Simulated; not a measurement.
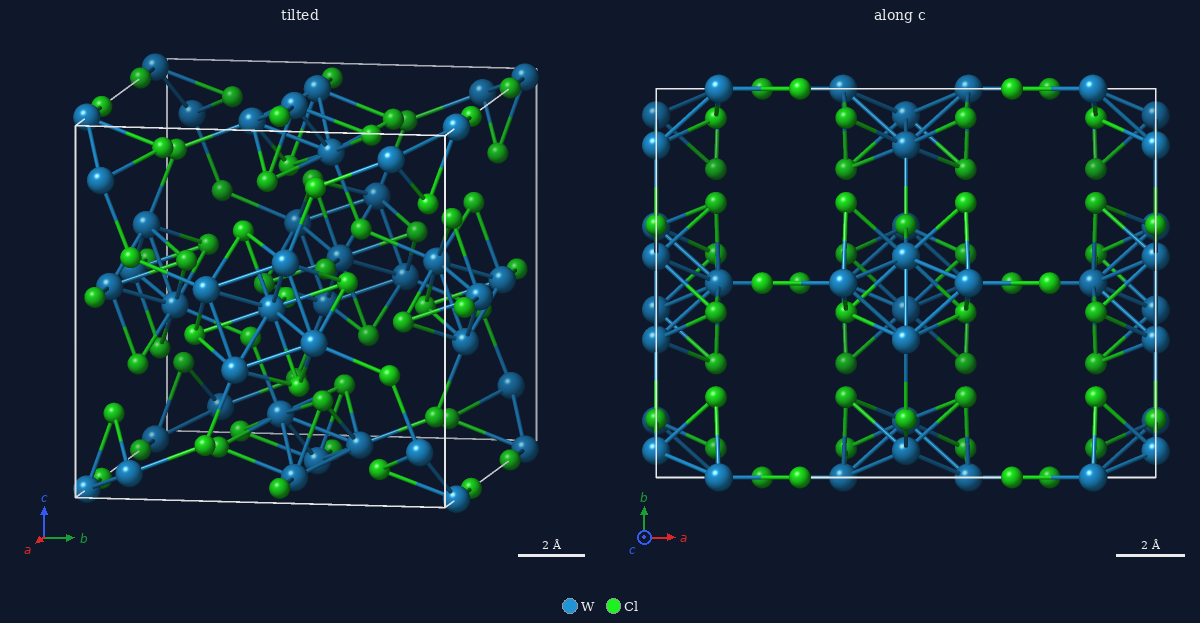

The figure gives a ball-and-stick picture of the atoms, viewed slightly off an axis and along the c axis. Atoms at the boundary of the conventional unit cell (the box) are drawn once for each face, edge or corner they touch.

The cell measures a = 14.72 Å, b = 11.45 Å, c = 11.43 Å, α = 90.00°, β = 90.00°, γ = 90.00°.

Pairs joined by sticks: Cl–W up to 3.15 Å, W–W up to 2.87 Å (cut-off distances).

The composition is WCl$_{2}$.

Identify the Bravais lattice.

Base-centred orthorhombic.

Which atoms are bonded to W?

Five Cl and four W (about 2.4 to 2.5 Å to Cl, 2.6 Å to W).

How do the bonded atoms link up through the crystal?

The bonds build WCl2 layers parallel to (100).

The initial geometry was a structure listed in the Materials Project. Earlier steps of the study may have refined or changed the cell and positions. An electronic-structure calculation with the program was run on it.

Run time: the PBE single point behind this (36 atoms in its input) took 43 s (wall time) on 4 threads of Arm Neoverse N1, with a peak memory of 3.8 GiB. The host was shared, so the time is rough. The program was a development build.
